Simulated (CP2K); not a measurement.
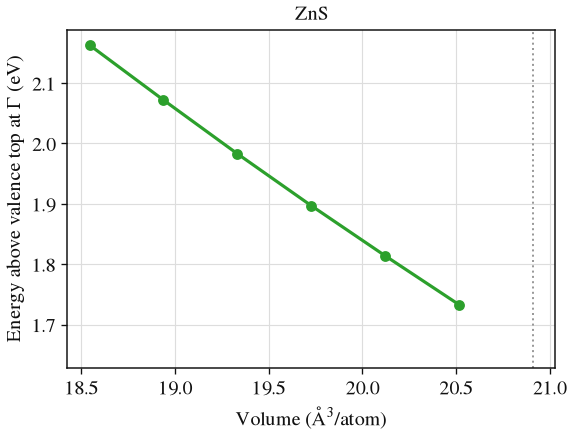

Lowest conduction level at Γ, counted from the valence-band top at Γ. One run is left out (dotted line).

System: zincblende ZnS, space group F-43m, 2 atoms in the primitive cell. The cell is scaled uniformly. Computed with CP2K 2026.2: PBEsol, POTENTIAL_UZH Zn GTH-PBE-q12, S GTH-PBE-q6; TZVP-MOLOPT-PBE-GTH basis, no spin polarisation, no spin-orbit coupling, 9×9×9 k mesh, Fermi-Dirac smearing of 0.05 eV.

| volume | Γ (eV) |
| --- | --- |
| 18.54 Å³/atom | 2.16 |
| 18.94 Å³/atom | 2.07 |
| 19.33 Å³/atom | 1.98 |
| 19.73 Å³/atom | 1.90 |
| 20.12 Å³/atom | 1.81 |
| 20.52 Å³/atom | 1.73 |

Q: Estimate the values at 20.91 Å³/atom.

A: A fit through the other points against the logarithm of the volume gives 1.65 eV at Γ (a straight line). The run itself gives 1.65 eV, within 0.01 eV of the estimate.

The potentials were made for another functional. The basis of atomic orbitals isn't converged, which shifts gaps and empty levels. LDA, GGA and most meta-GGA functionals understate gaps.

Run times: 7 timed runs behind this (PBEsol single point; inputs of 2 atoms) needed 42 to 62 s of wall time each (median 46 s), on one thread of Arm Neoverse V2. Launch command of the longest: `OMP_NUM_THREADS=1 cp2k.psmp -i zns_scf.inp -o zns_scf.out`. The hosts were shared, so the times are rough.
